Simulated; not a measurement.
The input:

```yaml
crystal:
  lattice:
    - [1.7487, 1.0096124157, 6.827]
    - [-1.7487, 1.0096124157, 6.827]
    - [0.0, -2.0192248315, 6.827]
  atoms:
    - { symbol: Ag, position: [0.844, 0.844, 0.844] }
    - { symbol: Cr, position: [0.0, 0.0, 0.0], spin: 3.0, spin_axis: [3.0, 0.0, 0.0] }
    - { symbol: S, position: [0.2659, 0.2659, 0.2659] }
    - { symbol: S, position: [0.7287, 0.7287, 0.7287] }
hamiltonian:
  xc: pbe
  pseudopotentials: { kind: paw_fr }
magnetization:
  noncollinear: true
  spin_orbit: true
kpoints:
  mp_grid: { grid: [7, 7, 7] }
  band_path:
    path:
      - [[0.0, 0.0, 0.0], [0.5, 0.0, 0.0], [0.5, 0.1812466927, -0.1812466927]]
      - [[0.8187533073, 0.5, 0.1812466927], [0.5, 0.5, 0.5], [0.0, 0.0, 0.0], [0.3406233464, 0.0, -0.3406233464]]
      - [[0.6593766536, 0.3406233464, 0.0], [0.5, 0.5, 0.0], [0.6593766536, 0.6593766536, 0.1812466927], [0.5, 0.5, 0.5]]
      - [[0.5, 0.0, 0.0], [0.8187533073, 0.3406233464, 0.3406233464]]
    npoints: 14
scf:
  occupations: { method: fermi_dirac, width: 0.05 }
  n_extra_bands: 10
output:
  forces: true
  stress: true
  eigenvalues: true
  fatbands: true
```

System: CrAgS₂, space group R3m, 4 atoms in the primitive cell.

Method: PBE, built-in PAW, non-collinear spin, ferromagnetic start, spin-orbit coupling, 7×7×7 k mesh, 420 eV cutoff, Fermi-Dirac smearing of 0.05 eV.

Predict the main features of the band structure. The path is Γ–L–B1|B–Z–Γ–X|Q–F–P1–Z|L–P.

The bands leave a gap. The gap along this path is 0.71 eV and indirect, from the valence-band top between Γ and X to the conduction-band bottom at F; the smallest direct gap is 0.90 eV, between Γ and X. At P1 the lowest conduction band lies only 0.05 eV higher. The top valence band spans 0.6 eV and the lowest conduction band 0.8 eV. The direct gaps are 1.87 eV at Z, 1.33 eV at F and 1.35 eV at P1.

A cell with one magnetic atom can't hold antiferromagnetic order, which such compounds often take. The run is magnetic, so time reversal doesn't pair the spinor levels. LDA, GGA and most meta-GGA functionals understate gaps. In reduced coordinates of the cell that was run, L is (0.5, 0, 0), B1 is (0.5, 0.181, −0.181), B is (0.819, 0.5, 0.181), Z is (0.5, 0.5, 0.5), X is (0.341, 0, −0.341), Q is (0.659, 0.341, 0), F is (0.5, 0.5, 0), P1 is (0.659, 0.659, 0.181) and P is (0.819, 0.341, 0.341).

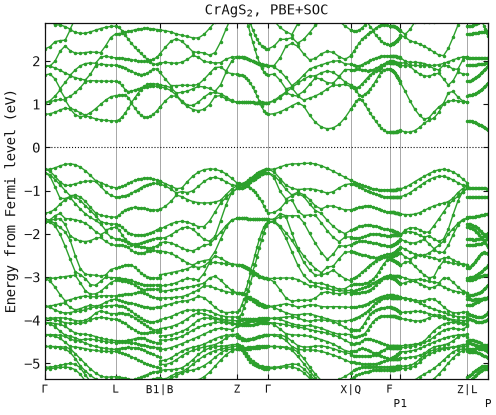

Band structure. Energies are counted from the Fermi level.

Timing: the PBE band structure with spin-orbit coupling behind this (4 atoms in its input) took 1.9 min of wall time on 2 threads of Intel Xeon Platinum 8488C (Sapphire Rapids), with a peak memory of 1.5 GiB. Command: `dft run input.yaml --threads 2 --pin off --max-ram 5632MiB --backend cpu --events-out ev --progress --plain --runs-dir out`. The host was shared with other jobs. The program was a development build.
